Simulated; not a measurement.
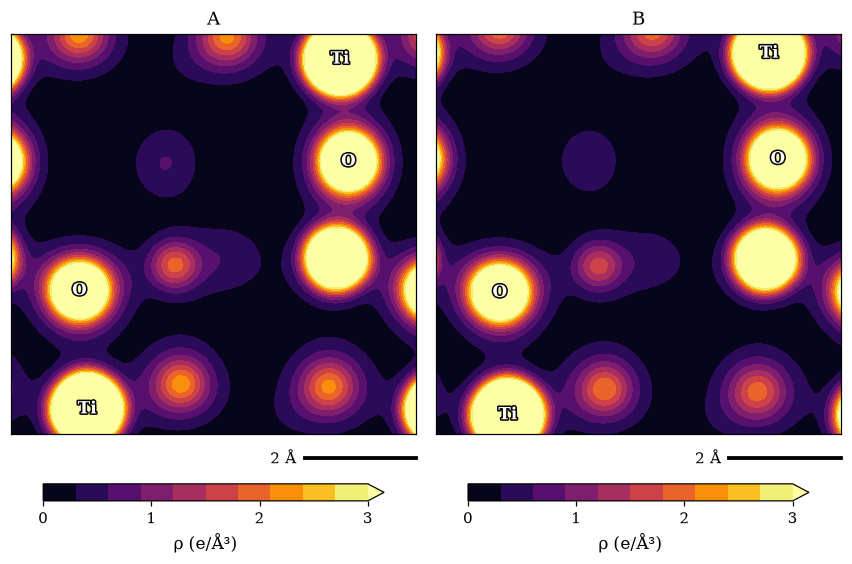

TiO₂. The valence electron density of two cells that differ in size, on the (010) plane of each (indices in the axes of the calculation cell), at one length scale and on one colour scale; one has 11.7 and the other 13.0 Å³ an atom.

Method: Kohn-Sham DFT of a periodic cell, r2SCAN with D4, built-in PAW.

Core electrons are frozen (PAW), and the valence fields are smoothed inside the atomic spheres.

The larger cell:

```xyz
12
Lattice="6.2743 -1.9204 0.0000 6.2743 1.9204 0.0000 -1.9661 0.0000 6.4531" Properties=species:S:1:pos:R:3 pbc="T T T"
Ti   10.7252    0.0000    1.8688
Ti    1.8927    0.0000    1.8311
Ti   -0.1428    0.0000    4.5843
Ti    8.6897    0.0000    4.6220
O     3.9648    0.0000    1.8933
O     2.0235    0.0000    4.2106
O     8.9251    0.0000    6.4227
O     8.5589    0.0000    2.2425
O    10.5776    0.0000    4.0656
O     1.6573    0.0000    0.0304
O     6.6176    0.0000    4.5598
O     0.0048    0.0000    2.3875
```

The smaller cell: a = 6.348 Å, b = 6.348 Å, c = 6.527 Å, α = 106.18°, β = 106.18°, γ = 34.04°.

Which is the denser cell? Describe the effect of the change.

Answer. Panel A is the smaller cell, by 9 % in volume. From the larger cell to the smaller, one Ti–O contact goes from 1.91 to 1.84 Å, and the density at its midpoint from 0.79 to 0.92 e/Å³; the pressure goes from −16 to 1.6 GPa; the Kohn–Sham gap goes from 2.9 eV to 3.3 eV.

Run times: of two timed runs behind this (r2SCAN+D4 single point; inputs of 12 atoms), the shorter needed 61 s of wall time and the longer 74 s, on 2 threads of Arm Neoverse V1. Launch command: `dft run input.yaml --threads 2 --pin off --max-ram 5120MiB --backend cpu --events-out ev --progress --plain --runs-dir out`. The hosts were shared, and the program was a development build.
